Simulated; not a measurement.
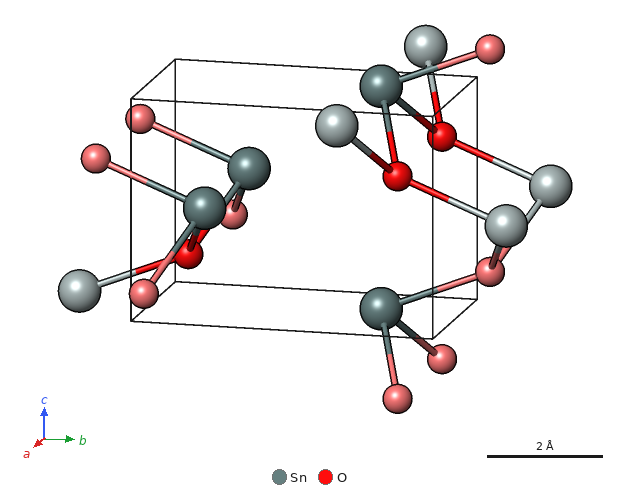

Drawn in the ball-and-stick manner and seen slightly off an axis. The parallelepiped is the conventional unit cell. Atoms just outside the outline that bond to atoms inside are added, in fainter colours.

SnO, space group Pmn2_1 (No. 31), a = 3.128 Å, b = 5.452 Å, c = 4.001 Å, α = 90.00°, β = 90.00°, γ = 90.00°. Starting structure: a structure listed in the Materials Project. The cell was then strained or its atoms displaced on purpose. A calculation with the program used it as input.

This one geometry was computed with an electronic-structure code (DFT, plane waves, PAW) at three levels of theory: PBE, r2SCAN and HSE06.

Question: Which level gives the highest pressure at this volume, and what does that say about its equilibrium volume?

Answer: Highest: PBE (9.5 GPa), which points to the largest equilibrium volume. Lowest, with the smallest volume: HSE06 (5.0 GPa). Levels within 0.5 GPa of each other can't be told apart.

Question: How does the band gap change with the level of theory?

Answer: PBE: a gap of 1.04 eV, indirect; r2SCAN: a gap of 1.29 eV, indirect; HSE06: a gap of 1.62 eV, indirect.

Question: Collect the results in a table.

Answer:
| level | cutoff (eV) | k-mesh of the run's cell | gap (eV) | pressure (GPa) |
| --- | --- | --- | --- | --- |
| PBE | 420 | 8×4×6 | 1.04 | 9.5 |
| r2SCAN | 500 | 8×4×6 | 1.29 | 5.7 |
| HSE06 | 420 | 6×4×4 | 1.62 | 5.0 |

Gaps are taken on the k-mesh, the band path or extra points of each run.

Wall-clock times with 4 atoms in the input: PBE single point, 3.6 s; r2SCAN single point, 9 s; HSE06 single point, 91 s. They ran on 4 threads of Intel Xeon Platinum 8375C (Ice Lake). Launch command: `dft run input.yaml --threads 4 --pin off --max-ram 4608MiB --backend cpu --events-out ev --progress --plain --runs-dir out`. Each time covers all that its run computed. The hosts were shared, so the times are rough. The program was a development build.
